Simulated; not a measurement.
# Calculations on HfBe₂

Part 1: Relaxation

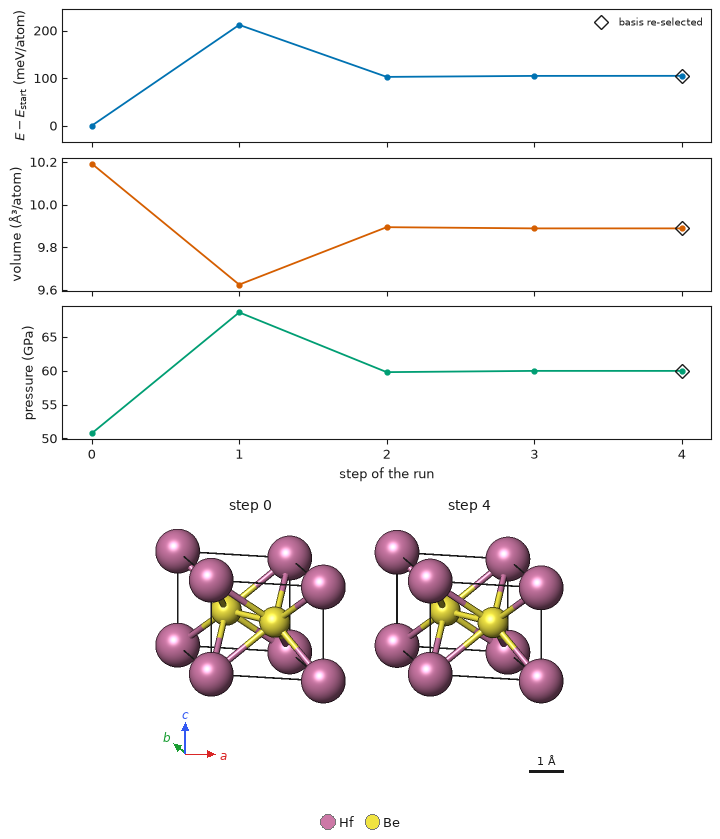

First and last geometry of a relaxation of solid HfBe₂ (set up in P6/mmm), with the history of the run. A ball-and-stick model of the cell of the calculation, seen slightly off an axis.

Case: relaxed at 60 GPa.

These are results of an electronic-structure code, DFT PBE, scalar-relativistic, plane waves, PAW, not measurements. (plane-wave cutoff 420 eV; k-point mesh 15 × 15 × 14; occupations gaussian; smearing width 0.1 eV; target pressure 60 GPa; no spin polarisation; cell and atoms relaxed; force threshold 0.008 eV/Å; at most 50 steps)

What do the curves and the structures tell?

It converged. No atom moves by more than 0.005 Å relative to the cell. Cell: a = b 3.467 → 3.430 Å (−1.1 %), c 2.937 → 2.911 Å (−0.9 %). Volume −3.0 %. Some distances before and after: Hf–Hf 3.467 → 3.430 Å, Hf–Hf 2.937 → 2.911 Å, Be–Hf 2.483 → 2.458 Å, Be–Be 2.002 → 1.980 Å. The space group stays P6/mmm (No. 191). The energy rises by 105 meV per atom in 3 accepted moves (4 points after the start). With the target pressure of 60 GPa, the enthalpy E + pV changes by −9.0 meV per atom. All forces vanish by symmetry, so only the cell relaxes. The pressure goes from 50.74 to 59.97 GPa. The SCF was repeated once at an unchanged geometry on a basis and grid sized afresh for the cell, which shifted the energy by 0.1 meV per atom at most. The run took roughly 26 core-seconds on a shared host.

Part 2: Relaxation

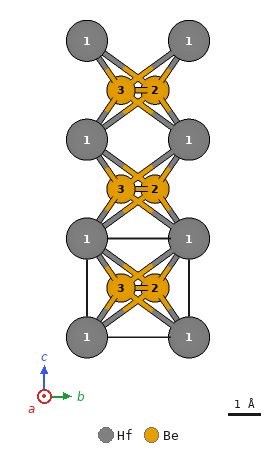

This is the input geometry for a relaxation of solid HfBe2 (set up in P6/mmm). Style: ball-and-stick. Shown: the cell of the calculation, repeated 1 × 1 × 3 with one cell outlined, along the a axis.

Level of theory: DFT PBE, scalar-relativistic, plane waves, PAW.

The input:
```yaml
crystal:
  lattice:
    - [3.7795013321, 0.0, 0.0]
    - [-1.8897506661, 3.2731441672, 0.0]
    - [0.0, 0.0, 3.1699582]
  atoms:
    - { symbol: Hf, position: [0.0, 0.0, 0.0] }
    - { symbol: Be, position: [0.33333333, 0.66666667, 0.5] }
    - { symbol: Be, position: [0.66666667, 0.33333333, 0.5] }
basis:
  ecutwfc: 420
kpoints:
  mp_grid: { grid: [12, 12, 14] }
hamiltonian:
  xc: pbe
scf:
  occupations: { method: gaussian, width: 0.1 }
output:
  forces: true
  stress: true
  eigenvalues: true
relax:
  adjacent_minimum: "off"
  f_tol: 0.005
  max_steps: 80
  cell: { stress_tol: 0.05 }
```

Question: Predict the outcome.

Answer: The atoms keep their places relative to the cell (all moves are under 0.005 Å). Cell: a = b 3.780 → 3.776 Å (−0.1 %), c 3.170 → 3.188 Å (+0.6 %). Volume +0.4 %. Among the contacts that change: Hf1–Hf1 3.170 → 3.188 Å. The space group stays P6/mmm (No. 191). Over 2 accepted moves (4 points after the start) the energy falls by 0.3 meV per atom. All forces vanish by symmetry, so only the cell relaxes. Pressure: 0.53 GPa at the start and −0.03 GPa at the end. The line search rejected the trial step at point 1 of the run, counted from 0. At 1 point the geometry stayed and the basis and grid were re-selected for the new cell (energy shift of less than 0.05 meV per atom at most each time). The run took of the order of 20 core-seconds on a shared host.

Step by step:

| step | E − E(0), meV/atom | pressure, GPa | volume, Å³/atom | note |
| --- | --- | --- | --- | --- |
| 0 | 0.00 | 0.53 | 13.072 |  |
| 1 | 0.27 | -0.99 | 13.224 | rejected |
| 2 | -0.24 | -0.06 | 13.130 |  |
| 3 | -0.24 | -0.03 | 13.126 |  |
| 4 | -0.26 | -0.03 | 13.126 | same geometry, new basis |

Part 3: A change

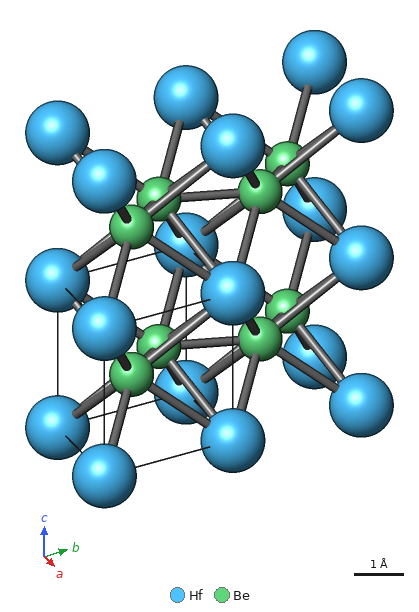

Reference structure: crystalline HfBe2 (set up in P6/mmm). A ball-and-stick model of the cell of the calculation, repeated 1 × 2 × 2 with one cell outlined, seen slightly off an axis.

Computed with DFT PBE, scalar-relativistic, plane waves, PAW. (plane-wave cutoff 420 eV; occupations gaussian; smearing width 0.1 eV; no spin polarisation) The k-mesh is chosen for each cell (12×12×14, 15×15×14).

The variant: The crystal is put under a hydrostatic pressure of 60 GPa. Cell and atoms are relaxed at that pressure.

Input
```yaml
crystal:
  lattice:
    - [3.4671145045, 0.0, 0.0]
    - [-1.7335572523, 3.0026092387, 0.0]
    - [0.0, 0.0, 2.937250492]
  atoms:
    - { symbol: Hf, position: [0.0, 0.0, 0.0] }
    - { symbol: Be, position: [0.3333333333, 0.6666666667, 0.5] }
    - { symbol: Be, position: [0.6666666667, 0.3333333333, 0.5] }
basis:
  ecutwfc: 420
kpoints:
  mp_grid: { grid: [15, 15, 14] }
hamiltonian:
  xc: pbe
scf:
  occupations: { method: gaussian, width: 0.1 }
output:
  forces: true
  stress: true
  eigenvalues: true
relax:
  adjacent_minimum: "off"
  f_tol: 0.008
  max_steps: 50
  cell: { stress_tol: 0.08, p_target: 60.0 }
```

Question: What is the effect?

Answer: The volume changes by −24.7 %, with a = b 3.776 → 3.430 Å (−9.2 %), c 3.188 → 2.911 Å (−8.7 %). The atoms keep their places relative to the cell (all moves are under 0.005 Å). Near-neighbour distances before and after: Be–Hf 2.701 → 2.458 Å, Be–Be 2.180 → 1.980 Å. The space group stays P6/mmm (No. 191). Energy change: +486 meV per atom. (The two runs use different k-meshes.) The pressure goes from 0.0 to 60.0 GPa.

Drawn alike, the variant:

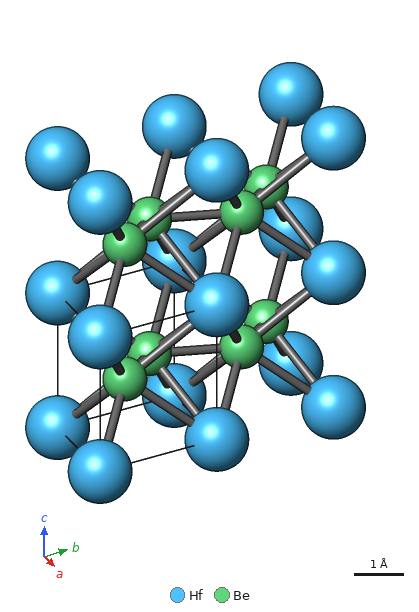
